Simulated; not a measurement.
# GaAs: GW calculation

- system: GaAs (4 atoms in the cell)
- method: G0W0 on HSE06, plane waves, PAW, no spin polarisation (unnamed code)

The structure derives from a Materials Project entry. The geometry comes from this level: r2SCAN. It belongs to a series of runs on one base structure; here: starting point. Figures and captions count atoms from 1; the log counts them from 0 in places.

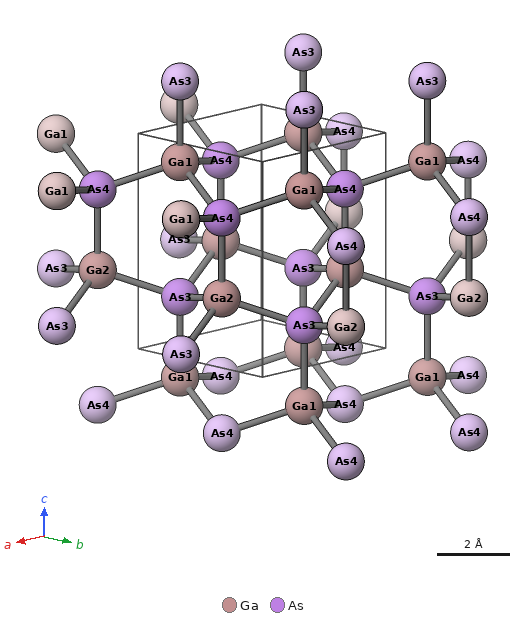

*The structure as given in the input (ball-and-stick view of the cell of the calculation, repeated 2 × 2 × 1, seen at an oblique angle; neighbours outside the cell are drawn fainter; atoms are numbered from 1 in the order of the input).*

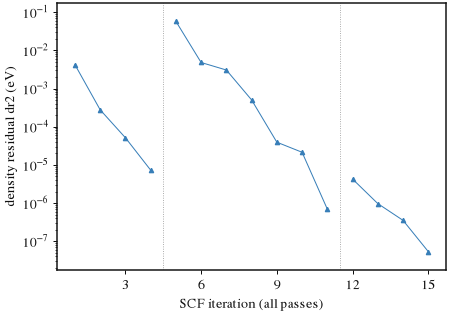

*Convergence of the self-consistent field: density residual dr2 against the SCF iteration. The run starts with a semilocal functional; after that each stretch between dotted lines is one SCF of the hybrid functional between two exact rebuilds of the exchange operator by the outer loop. Early passes are stopped at a loose threshold.*

The passes take 4, 7 and 4 iterations.

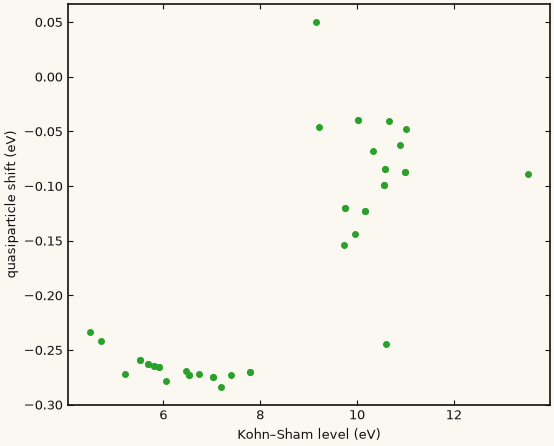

*Quasiparticle corrections (linearised) against the Kohn–Sham levels, for the bands and k-points computed.*

On this mesh the gap goes from 1.36 to 1.65 eV.

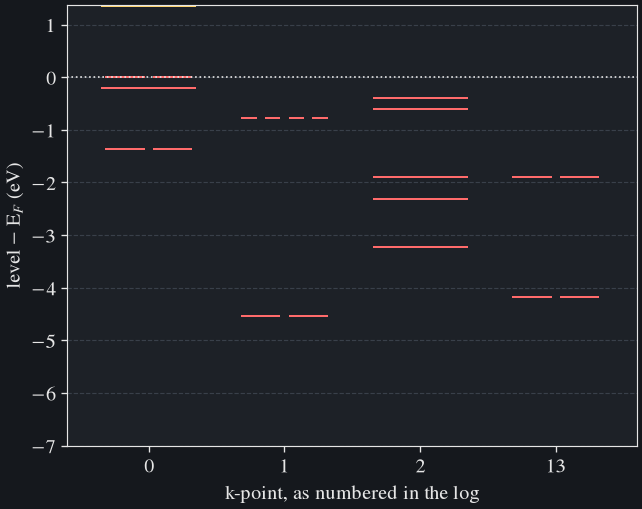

*Kohn–Sham levels near the Fermi level (dotted) at the few k-points that the log prints; levels within 0.02 eV of each other stand side by side.*

Among these points the highest filled and lowest empty levels are 1.36 eV apart, which is the gap on the mesh.

These pictures come from the run below.

## Input file
```yaml
crystal:
  lattice:
    - [3.9949089386, 0.0, 0.0]
    - [-1.9974544693, 3.4596926267, 0.0]
    - [0.0, 0.0, 6.5830331251]
  atoms:
    - { symbol: Ga, position: [0.3333333333, 0.6666666667, 1.0000464733] }
    - { symbol: Ga, position: [0.6666666667, 0.3333333333, 0.5000464733] }
    - { symbol: As, position: [0.3333333333, 0.6666666667, 0.3739535267] }
    - { symbol: As, position: [0.6666666667, 0.3333333333, 0.8739535267] }
kpoints:
  mp_grid: { grid: [6, 6, 2] }
hamiltonian:
  xc: hse06
scf:
  occupations: { method: fixed }
gw:
  n_empty_bands: 342
  ecut_chi: 140
  qp_bands: [v2, c2]
  qp_kpoints: band_edges
  screening: { model: contour_deformation }
```

Command:
```bash
dft run input.yaml --threads 2 --pin off --max-ram 3686MiB --backend cpu --events-out ev --progress --plain --runs-dir out
```

## What the program printed
```
Engine: dft, aarch64-unknown-linux-gnu
Pseudopotentials: kind: paw
Pseudopotential: Ga, paw, valence charge 13, recommended cutoff 420 eV (normal), Ga.paw
Pseudopotential: As, paw, valence charge 15, recommended cutoff 420 eV (normal), As.paw
Functional definition: HSE06
  parameter a = 0.25
  parameter omega = 0.11/bohr
  exchange = pbe_x - a*pbe_x_sr(omega) + a*exact_x_sr(omega)
  correlation = pbe_c
davidson cushion auto → on  (no smearing: the cushion is to keep the highest requested band from converging to the state above it; pin scf.eigensolver.cushion to override)
Crystal: 4 atoms, lattice volume = 90.985 Å³
Basis set: ecut = 420 eV, 1763 PW (Γ)
Bands: 34, of which v1, the nominal top of the filled ones, is band 28 counted from 1 (27 counted from 0)
Symmetry: 12 space group operations
Space group: P63mc (ITA 186), of the structure as read, at distance tolerance 4.5e-5 Å
k-points: 14 of 72
Non-local potential: Ga, projectors of the file, l = 0: 2, l = 1: 2, l = 2: 3, l = 3: 1
Non-local potential: As, projectors of the file, l = 0: 2, l = 1: 2, l = 2: 3, l = 3: 1
PAW form: soft (Blöchl's): semilocal exchange-correlation on the pseudo side does not see the compensation charge
PAW frozen core: Ga, regenerated for the run's functional, and the local potential with it (the file was generated under x = pbe(κ = 0.804, μ = 0.2195149727645171), c = pbe(β = 0.06672455060314922))
PAW frozen core: As, regenerated for the run's functional, and the local potential with it (the file was generated under x = pbe(κ = 0.804, μ = 0.2195149727645171), c = pbe(β = 0.06672455060314922))
PAW one-centre angular grid: Ga, 590 points (default); XC on 64 Gauss nodes
PAW one-centre angular grid: As, 590 points (default); XC on 64 Gauss nodes
Initial density: superposition of atomic densities (neutral atoms: chi_scale 0, normalization atom), corrected by the library's trained network
Initial wavefunctions: pseudopotential atomic-orbital guess
Functional: x = pbe(κ = 0.804, μ = 0.2195149727645171), c = pbe(β = 0.06672455060314922), warm-up for x = pbe(κ = 0.804, μ = 0.2195149727645171) + 0.25 (exact − pbe) at short range (hse, ω = 0.20786987370883472 Å⁻¹), c = pbe(β = 0.06672455060314922); HSE06 as pw.x's `hse` composes it (authors' and Libxc's form: `xc: wpbeh`)
SCF iter   1: F=—  HF=-17279.635623 eV  |F-HF|=—  |Δ(HF+E_count)|=         —  Δρ=1.61e-3  dr2=4.22e-3  ethr=1.77e-3  ⟨swp⟩=6.3  Hψ=1914  notcnv=0
preconditioner: auto → none  [insulator: Δε(μ)=0.463 eV  Ē_g=14.664 eV  n_scr=22 (ndim 8)  ℏωp=23.4 eV  f_vac=0.083]
iter 2 solved again at ethr=4.92e-7 eV; its pass at ethr=7.54e-6 eV (dr2=2.75e-4 eV) is discarded
SCF iter   2: F=—  HF=-17279.635095 eV  |F-HF|=—  |Δ(HF+E_count)|=   5.28e-4  Δρ=4.88e-4  dr2=2.77e-4  ethr=4.92e-7  ⟨swp⟩=3.0  Hψ=2695  notcnv=0  defer=1
SCF iter   3: F=—  HF=-17279.635096 eV  |F-HF|=—  |Δ(HF+E_count)|=   3.04e-7  Δρ=2.49e-4  dr2=5.14e-5  ethr=4.92e-7  ⟨swp⟩=3.2  Hψ=1522  notcnv=0
SCF iter   4: F=-17279.635162 eV  HF=-17279.635157 eV  |F-HF|=5.35e-6  |Δ(HF+E_count)|=   6.12e-5  Δρ=9.63e-5  dr2=7.30e-6  ethr=9.18e-8  ⟨swp⟩=3.0  Hψ=1372  notcnv=0
SCF 1 stopped early in 4 iterations: F = -17279.635162 eV  dr2 = 7.30e-6
  greatest PAW one-centre occupation: 0.999 electrons in one spin orbital (limit 2), on the As atom at site 3 (counted from 0), in its partial waves of l = 2
Initial density: handed on by an earlier stage of this run
Initial wavefunctions: those handed on with the density
Functional: x = pbe(κ = 0.804, μ = 0.2195149727645171) + 0.25 (exact − pbe) at short range (hse, ω = 0.20786987370883472 Å⁻¹), c = pbe(β = 0.06672455060314922); HSE06 as pw.x's `hse` composes it (authors' and Libxc's form: `xc: wpbeh`)
Exchange kernel: α = 0.2500, screened, ω = 0.2079 Å⁻¹, Wigner–Seitz truncation, v(0) = 1032.1909 eV·Å³, q-mesh 6×6×2, nearest image of the exchange supercell L = 13.17 Å, pair-density grid 20×20×30, without the augmentation charges, whose exchange is taken in its separable form by FFT convolution over the k-point mesh (sized by the pseudopotential files, 24×24×45 at the most), smooth part of the exact exchange by density-matrix convolution
Frozen-core exchange: fock
SCF iter   1: F=—  HF=-17283.183353 eV  |F-HF|=—  |Δ(HF+E_count)|=         —  Δρ=1.28e-2  dr2=5.76e-2  ethr=1.30e-7  ⟨swp⟩=8.0  Hψ=2703  notcnv=0
preconditioner: auto → none  [insulator: Δε(μ)=1.253 eV  Ē_g=17.316 eV  n_scr=22 (ndim 8)  ℏωp=23.4 eV  f_vac=0.078]
SCF iter   2: F=—  HF=-17283.144154 eV  |F-HF|=—  |Δ(HF+E_count)|=   3.92e-2  Δρ=2.86e-3  dr2=4.80e-3  ethr=1.30e-7  ⟨swp⟩=5.0  Hψ=2172  notcnv=0
SCF iter   3: F=—  HF=-17283.163010 eV  |F-HF|=—  |Δ(HF+E_count)|=   1.89e-2  Δρ=3.18e-3  dr2=3.05e-3  ethr=1.30e-7  ⟨swp⟩=4.6  Hψ=2020  notcnv=0
SCF iter   4: F=—  HF=-17283.162690 eV  |F-HF|=—  |Δ(HF+E_count)|=   3.20e-4  Δρ=1.13e-3  dr2=5.03e-4  ethr=1.30e-7  ⟨swp⟩=4.0  Hψ=1733  notcnv=0
SCF iter   5: F=—  HF=-17283.162716 eV  |F-HF|=—  |Δ(HF+E_count)|=   2.56e-5  Δρ=4.58e-5  dr2=3.93e-5  ethr=1.30e-7  ⟨swp⟩=3.6  Hψ=1326  notcnv=0
SCF iter   6: F=—  HF=-17283.163128 eV  |F-HF|=—  |Δ(HF+E_count)|=   4.12e-4  Δρ=2.35e-4  dr2=2.14e-5  ethr=6.97e-9  ⟨swp⟩=4.8  Hψ=1817  notcnv=0
SCF iter   7: F=-17283.163113 eV  HF=-17283.163113 eV  |F-HF|=4.60e-7  |Δ(HF+E_count)|=   1.54e-5  Δρ=1.98e-5  dr2=6.95e-7  ethr=6.97e-9  ⟨swp⟩=4.0  Hψ=1526  notcnv=0
SCF 2 stopped early in 7 iterations: F = -17283.163113 eV  dr2 = 6.95e-7
  greatest PAW one-centre occupation: 0.999 electrons in one spin orbital (limit 2), on the As atom at site 2 (counted from 0), in its partial waves of l = 2
hybrid outer 1: dexx = +2.204e-2 eV, tail = 1.56e-4 eV
Exchange kernel: α = 0.2500, screened, ω = 0.2079 Å⁻¹, Wigner–Seitz truncation, v(0) = 1032.1909 eV·Å³, q-mesh 6×6×2, nearest image of the exchange supercell L = 13.17 Å, pair-density grid 20×20×30, without the augmentation charges, whose exchange is taken in its separable form by FFT convolution over the k-point mesh (sized by the pseudopotential files, 24×24×45 at the most), smooth part of the exact exchange by density-matrix convolution
Frozen-core exchange: fock
SCF iter   1: F=—  HF=-17283.163299 eV  |F-HF|=—  |Δ(HF+E_count)|=         —  Δρ=7.11e-5  dr2=4.26e-6  ethr=1.39e-6  ⟨swp⟩=3.1  Hψ=1094  notcnv=0
preconditioner: auto → none  [insulator: Δε(μ)=1.357 eV  Ē_g=17.147 eV  n_scr=22 (ndim 8)  ℏωp=23.4 eV  f_vac=0.077]
SCF iter   2: F=—  HF=-17283.163301 eV  |F-HF|=—  |Δ(HF+E_count)|=   1.91e-6  Δρ=3.05e-5  dr2=9.70e-7  ethr=6.20e-9  ⟨swp⟩=4.0  Hψ=1925  notcnv=0
SCF iter   3: F=—  HF=-17283.163303 eV  |F-HF|=—  |Δ(HF+E_count)|=   1.96e-6  Δρ=1.57e-5  dr2=3.53e-7  ethr=7.60e-10  ⟨swp⟩=4.1  Hψ=1563  notcnv=0  defer=2
iter 4 solved again at ethr=1.26e-12 eV; its pass at ethr=4.21e-10 eV (dr2=7.07e-10 eV) is discarded
SCF iter   4: F=-17283.163303 eV  HF=-17283.163303 eV  |F-HF|=5.68e-8  |Δ(HF+E_count)|=   6.31e-8  Δρ=1.37e-6  dr2=5.37e-8  ethr=1.26e-12  ⟨swp⟩=4.0  Hψ=2830  notcnv=0
SCF 3 converged in 4 iterations: F = -17283.163303 eV  dr2 = 5.37e-8
hybrid outer 2: dexx = +2.457e-6 eV, tail = 3.69e-7 eV, Δε = 3.06e-3 eV (about 2.41e-4 eV left of the loop's levels)
NSCF: frozen V_eff on 14 k-points
Exchange-term sweep: 0 of 14 (spin, k) points
Exchange-term sweep: 1 of 14 (spin, k) points
Exchange-term sweep: 2 of 14 (spin, k) points
Exchange-term sweep: 3 of 14 (spin, k) points
Exchange-term sweep: 4 of 14 (spin, k) points
Exchange-term sweep: 5 of 14 (spin, k) points
Exchange-term sweep: 6 of 14 (spin, k) points
Exchange-term sweep: 7 of 14 (spin, k) points
Exchange-term sweep: 8 of 14 (spin, k) points
Exchange-term sweep: 9 of 14 (spin, k) points
Exchange-term sweep: 10 of 14 (spin, k) points
Exchange-term sweep: 11 of 14 (spin, k) points
Exchange-term sweep: 12 of 14 (spin, k) points
Exchange-term sweep: 13 of 14 (spin, k) points
Exchange-term sweep: 14 of 14 (spin, k) points
G₀W₀ screening: q 1/14
G₀W₀ screening: q 2/14 (q-point 11)
G₀W₀ screening: q 3/14 (q-point 12)
G₀W₀ screening: q 4/14 (q-point 3)
G₀W₀ screening: q 5/14 (q-point 4)
G₀W₀ screening: q 6/14 (q-point 5)
G₀W₀ screening: q 7/14 (q-point 6)
G₀W₀ screening: q 8/14 (q-point 9)
G₀W₀ screening: q 9/14 (q-point 10)
G₀W₀ screening: q 10/14 (q-point 7)
G₀W₀ screening: q 11/14 (q-point 8)
G₀W₀ screening: q 12/14 (q-point 13)
G₀W₀ screening: q 13/14 (q-point 14)
G₀W₀ screening: q 14/14 (q-point 2)
G₀W₀ self-energy: k 1/11
G₀W₀ self-energy: k 2/11
G₀W₀ self-energy: k 3/11
G₀W₀ self-energy: k 4/11
G₀W₀ self-energy: k 5/11
G₀W₀ self-energy: k 6/11
G₀W₀ self-energy: k 7/11
G₀W₀ self-energy: k 8/11
G₀W₀ self-energy: k 9/11
G₀W₀ self-energy: k 10/11
G₀W₀ self-energy: k 11/11
hybrid SCF converged: 2 outer / 11 inner (+4 warm-up), last move |dexx| = 2.46e-6 eV, tail = 3.69e-7 eV
Stability not checked: this state was not tested for a lower state beside it, because the functional holds exact exchange (a hybrid, or Hartree-Fock), whose exchange loop this test does not read (fock_operator; see scf.lower_state_search)
Free energy (F): -17283.163303 eV
Frozen-core exchange: fock
Harris-Foulkes:  -17283.163303 eV  (|F-HF|=5.68e-8)
Internal energy: -17283.163303 eV  (E = F + TS)
E sigma→0 (E₀):  -17283.163303 eV
Fermi energy:    7.796032 eV
--- Per-component energies (eV) ---
  E_band       = -779.847440
  E_kinetic    = 435.000886
  E_local      = -7873.854830  (includes V_loc(G=0)·N_el)
  E_nonlocal   = -489.411237
  E_hartree    = 3973.966681
  E_xc         = -238.574237
  E_vxc        = -219.763171  (∫ρ·V_xc dr)
  E_exx        = -218.683419  (= α·E_x^exact, valence–valence)
  E_paw        = -7492.519319  (= ΣΔE_a)
  E_vpaw       = -142.385659  (= ΣTr[D̂ρ^β])
  E_aug_tail   = -0.000250  (compensation charges beyond the density's cutoff)
  E_ewald      = -5377.791582
  E_core_change = -1.295996  (= ΣΔE_core)
  E_smearing   = -0.000000  (= −TS)
  E_closure    = -0.000000  (closes the sum)
  Σ components = -17283.163303   (vs F -17283.163303, Δ=0.00e0)
--- Band table (eV; the first three rows and the last of 14) ---
  k-point 0: bands = ["-30.8689", "-30.8686", "-30.8646", "-30.8646", "-30.8642", "-30.8642", "-30.8543", "-30.8543", "-30.8538", "-30.8538", "-9.7879", "-9.7374", "-9.7335", "-9.7335", "-9.7215", "-9.7215", "-9.6635", "-9.6635", "-9.6535", "-9.6535", "-6.2325", "-4.3430", "0.4924", "6.4312", "6.4312", "7.5991", "7.7960", "7.7960", "9.1542", "9.2223"]
  k-point 1: bands = ["-30.8688", "-30.8688", "-30.8644", "-30.8644", "-30.8644", "-30.8644", "-30.8541", "-30.8541", "-30.8541", "-30.8541", "-9.7628", "-9.7628", "-9.7281", "-9.7281", "-9.7281", "-9.7281", "-9.6580", "-9.6580", "-9.6580", "-9.6580", "-5.4964", "-5.4964", "3.2590", "3.2590", "7.0218", "7.0218", "7.0218", "7.0218", "10.0117", "10.0117"]
  k-point 2: bands = ["-30.8687", "-30.8684", "-30.8647", "-30.8645", "-30.8642", "-30.8640", "-30.8543", "-30.8541", "-30.8539", "-30.8536", "-9.7951", "-9.7481", "-9.7319", "-9.7283", "-9.7150", "-9.7148", "-9.6660", "-9.6631", "-9.6567", "-9.6521", "-5.9262", "-4.1040", "0.6366", "4.5611", "5.4733", "5.9027", "7.1924", "7.4058", "10.3305", "10.6517"]
  k-point 13: bands = ["-30.8681", "-30.8681", "-30.8643", "-30.8643", "-30.8641", "-30.8641", "-30.8537", "-30.8537", "-30.8537", "-30.8537", "-9.7994", "-9.7994", "-9.7087", "-9.7087", "-9.7076", "-9.7076", "-9.6609", "-9.6609", "-9.6608", "-9.6608", "-3.6807", "-3.6807", "0.5012", "0.5012", "3.6184", "3.6184", "5.9019", "5.9019", "10.5835", "10.5835"]
  guard bands above this table: 4 of the run's 34 bands. The solve was not asked for them (output.publish_guard_bands: true or output.eigenvalues: true publishes all)
--- G₀W₀: contour deformation, 7 samples at zero and on the imaginary axis and 1 off it, 72 q-points, 342 empty bands' worth ---
  eigenvalues of the whole cell's RPA ε∞ on this k-mesh (on a slab, of 1 + 4πα/V) = 10.6396, 12.4333, 12.4333; static W/v taken at q = 0 is 0.087310
  bands read: the sum over 370 bands ends inside a degenerate multiplet in 1 slot, whose members it reads at an even weight; the widest, k=12: bands 370 to 371 (counted from 1) at 1/2 each
  gw.qp_kpoints: band_edges: 11 of 14 stored k-points solved, in 1 pass; an edge of the gap read off the rows below is read off those points alone
    valence top: of the k-points left out ik 8 came nearest to being solved in a further pass, in band 28 (counted from 1, as in the quasiparticle table): it holds the edge there only if its correction is more favourable than any solved in that band by at least 1.259 eV; those differ by 0.034 eV
    conduction bottom: of the k-points left out ik 10 came nearest to being solved in a further pass, in band 29 (counted from 1, as in the quasiparticle table): it holds the edge there only if its correction is more favourable than any solved in that band by at least 1.837 eV; those differ by 0.295 eV
    ik  band        ε_KS         Σx   Σc(E_QP)       V_xc       Z   E_QP_lin       E_QP  E_QP is
     0    27      7.7960   -16.7187     0.8958   -15.5537  0.7863     7.5256     7.5268  root
     0    28      7.7960   -16.7187     0.8958   -15.5537  0.7863     7.5256     7.5268  root
     0    29      9.1542   -11.4936    -3.7864   -15.3299  0.7961     9.2041     9.2040  root
     0    30      9.2223    -9.4168    -3.6184   -12.9896  0.7984     9.1767     9.1766  root
     1    27      7.0218   -16.3400     1.1050   -14.9614  0.7827     6.7469     6.7482  root
     1    28      7.0218   -16.3400     1.1050   -14.9614  0.7827     6.7469     6.7482  root
     1    29     10.0117    -9.4006    -3.7978   -13.1591  0.7954     9.9724     9.9723  root
     1    30     10.0117    -9.4006    -3.7978   -13.1591  0.7954     9.9724     9.9723  root
     2    27      7.1924   -16.3450     1.0879   -14.9750  0.7822     6.9089     6.9103  root
     2    28      7.4058   -16.5213     1.0106   -15.2393  0.7842     7.1331     7.1343  root
     2    29     10.3305    -9.1268    -3.8014   -12.8605  0.7922    10.2629    10.2628  root
     2    30     10.6517   -10.0637    -3.8800   -13.9033  0.7895    10.6113    10.6112  root
     3    27      6.5405   -16.0614     1.2272   -14.5625  0.7793     6.2674     6.2688  root
     3    28      6.5405   -16.0614     1.2272   -14.5625  0.7793     6.2674     6.2688  root
     3    29     10.9824    -8.6548    -3.9508   -12.5180  0.7897    10.8949    10.8947  root
     3    30     10.9824    -8.6548    -3.9508   -12.5180  0.7897    10.8949    10.8947  root
     4    27      6.0600   -15.5401     1.3061   -13.9568  0.7752     5.7814     5.7828  root
     4    28      6.7444   -16.3011     1.2354   -14.7948  0.7796     6.4722     6.4735  root
     4    29      9.9679    -7.7198    -3.6555   -11.2308  0.7982     9.8237     9.8233  root
     4    30     11.0062    -9.2516    -4.0494   -13.2532  0.7886    10.9585    10.9584  root
     5    27      5.8131   -15.8408     1.4626   -14.1149  0.7727     5.5484     5.5498  root
     5    28      5.8131   -15.8408     1.4626   -14.1149  0.7727     5.5484     5.5498  root
     5    29     10.1596    -8.1141    -3.7312   -11.7225  0.7964    10.0370    10.0367  root
     5    30     10.1596    -8.1141    -3.7312   -11.7225  0.7964    10.0370    10.0367  root
     6    27      5.2080   -15.0822     1.5417   -13.2702  0.7677     4.9361     4.9377  root
     6    28      6.4639   -16.2345     1.3296   -14.6367  0.7774     6.1945     6.1958  root
     6    29      9.7413    -7.4602    -3.6258   -10.9316  0.8000     9.5872     9.5868  root
     6    30     10.8973    -8.8881    -3.9949   -12.8207  0.7909    10.8351    10.8350  root
     7    27      5.5173   -15.7806     1.5607   -13.9625  0.7696     5.2586     5.2599  root
     7    28      5.5173   -15.7806     1.5607   -13.9625  0.7696     5.2586     5.2599  root
     7    29      9.7472    -8.2800    -3.6562   -11.8162  0.7979     9.6274     9.6271  root
     7    30      9.7472    -8.2800    -3.6562   -11.8162  0.7979     9.6274     9.6271  root
    11    27      5.6835   -15.8290     1.5038   -14.0639  0.7709     5.4209     5.4222  root
    11    28      5.6835   -15.8290     1.5038   -14.0639  0.7709     5.4209     5.4222  root
    11    29     10.5678    -8.4784    -3.8669   -12.2463  0.7920    10.4690    10.4688  root
    11    30     10.5678    -8.4784    -3.8669   -12.2463  0.7920    10.4690    10.4688  root
    12    27      4.4759   -15.3161     1.8617   -13.2222  0.7551     4.2424     4.2437  root
    12    28      4.7226   -15.5059     1.8998   -13.3661  0.7568     4.4811     4.4826  root
    12    29     10.6040    -5.7843    -3.7177    -9.2568  0.8004    10.3597    10.3587  root
    12    30     13.5408    -9.4781    -4.8191   -14.2081  0.7500    13.4519    13.4516  root
    13    27      5.9019   -16.0299     1.4756   -14.2903  0.7725     5.6365     5.6378  root
    13    28      5.9019   -16.0299     1.4756   -14.2903  0.7725     5.6365     5.6378  root
    13    29     10.5835    -8.2948    -3.9414   -12.1523  0.7919    10.4996    10.4995  root
    13    30     10.5835    -8.2948    -3.9414   -12.1523  0.7919    10.4996    10.4995  root
```

## Results in brief

| quantity | value |
| --- | --- |
| outcome | converged |
| space group (tolerance 0.01 Å) | P6₃mc (186) |
| electrons treated | 56 |
| free energy | −17283.1633 eV |
| Fermi energy | 7.796 eV |
| gap on the k-point mesh | 1.36 eV |
| quasiparticle gap on the mesh | 1.65 eV |
| hardware | 2 threads of Arm Neoverse V1, 24 GiB of memory available, shared host |
| wall time | 14 min (CPU time 26 min) |
| peak memory | 1.7 GiB |

## Notes

The GW levels are not extrapolated in basis or mesh.
